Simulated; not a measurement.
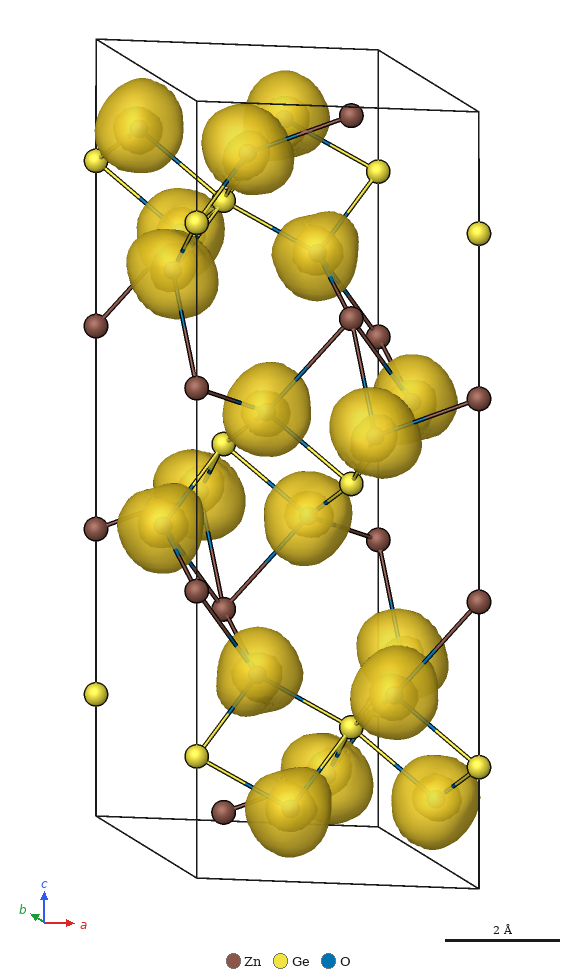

Figure. ZnGeO3. Isosurface of the ELF at 0.75 (yellow), seen slightly off an axis. Only the valence region is drawn (cores and ρ < 0.01 e/Å³ removed). Sticks mark near contacts.

Space group R-3; a structure taken from a database or generated by program, which may or may not match a known phase; not relaxed (largest force 0.3 eV/Å); computed pressure about −9 GPa in this cell.

All numbers below come from an electronic-structure code, DFT r2SCAN, scalar-relativistic, plane waves, PAW.

Core electrons are frozen (PAW), and the valence fields are smoothed inside the atomic spheres.

> What do the ELF domains correspond to?

The surface consists of 18 regions wrapped around O (the valence shell of each), counted in one cell of 30 atoms. Any copies at cell faces, edges or corners count once. Profiles from the grid: Ge–O (1.90 Å): the ELF peaks at about 0.80 in the valence shell of O, 0.6 Å from its nucleus, and is about 0.50 at the midpoint. Zn–O (2.01 Å): the ELF peaks at about 0.85 in the valence shell of O, 0.6 Å from its nucleus, and is about 0.20 at the midpoint: no shared electron pair shows on this line.

> Does the calculation give a band gap?

It is gapped, with a Kohn–Sham gap of 2.8 eV at the computed k-points, an upper bound to the gap of this method.

Run time: the r2SCAN single point behind this (10 atoms in its input) took 3.8 min (wall time) on one thread of Arm Neoverse V2, with a peak memory of 1.1 GiB. The command was `dft run input.yaml --threads 1 --pin off --max-ram 2560MiB --backend cpu --events-out ev --progress --plain --runs-dir out`. The host was shared with other jobs. The program was a development build.
